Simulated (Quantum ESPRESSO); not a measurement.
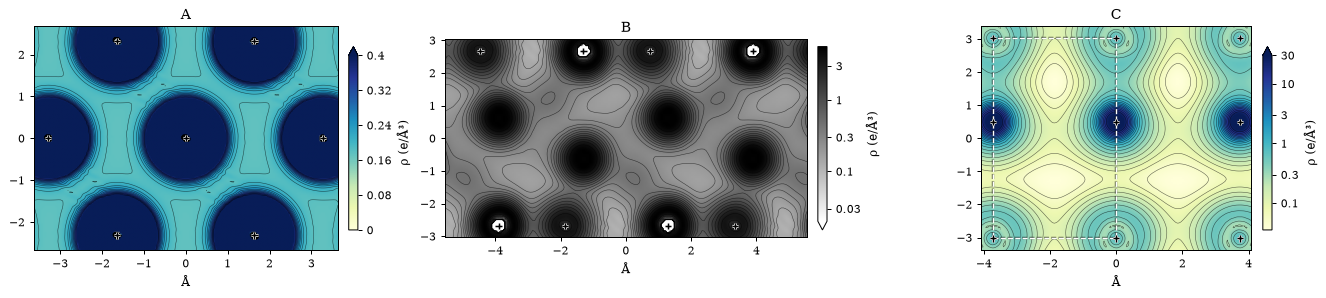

The valence electron density of 3 systems, each on a plane through atoms (crosses mark nuclei in the plane).

All numbers below come from Kohn-Sham DFT of a periodic cell, PBE, SSSP 1.3 efficiency PBE (Quantum ESPRESSO 7.5).

System 1: Ti, the (011̄) plane of the conventional cell. Space group Im-3m; computed pressure about −3 GPa in this cell.

System 2: GeAs, the (100) plane of the conventional cell. Space group I4mm; a structure from a database of computed crystals, not necessarily the ambient phase.

```
As Ge
1.0
     3.73319    0.00000    0.00000
     0.00000    3.73319    0.00000
     0.00000    0.00000    6.05807
As Ge
2 2
Cartesian
  0.0000 0.0000 2.5199
  1.8666 1.8666 5.5489
  0.0000 0.0000 6.0463
  1.8666 1.8666 3.0172
```

System 3: TaN, the (011̄) plane of the conventional cell. Space group P-62m; computed pressure about 5 GPa in this cell.

```yaml
crystal:
  lattice:
    - [5.19600, 0.00000, 0.00000]
    - [-2.59800, 4.49987, 0.00000]
    - [0.00000, 0.00000, 2.91100]
  atoms:
    - { symbol: Ta, position: [0.00000, 0.00000, 0.00000] }
    - { symbol: Ta, position: [0.66667, 0.33333, 0.50000] }
    - { symbol: Ta, position: [0.33333, 0.66667, 0.50000] }
    - { symbol: N, position: [0.00000, 0.39285, 0.00000] }
    - { symbol: N, position: [0.60715, 0.60715, 0.00000] }
    - { symbol: N, position: [0.39285, 0.00000, 0.00000] }
```

> Which map belongs to which system?

Panel A is system 1, Ti: the plane holds Ti. Ti–Ti (2.84 Å): ρ at the midpoint is about 0.18 e/Å³. Panel B is system 3, TaN: the plane holds Ta and N. Ta–N (2.04 Å): the density is about 0.87 e/Å³ at the midpoint. Panel C is system 2, GeAs: the plane holds As and Ge. Ge–As (2.53 Å): ρ is about 0.47 e/Å³ halfway.

Cost: 3 timed runs behind this (PBE single point) took 9.4 s to 2.4 min of wall time each, on one thread of various Arm Neoverse and Intel Xeon processors. The hosts were shared, so the times are rough.
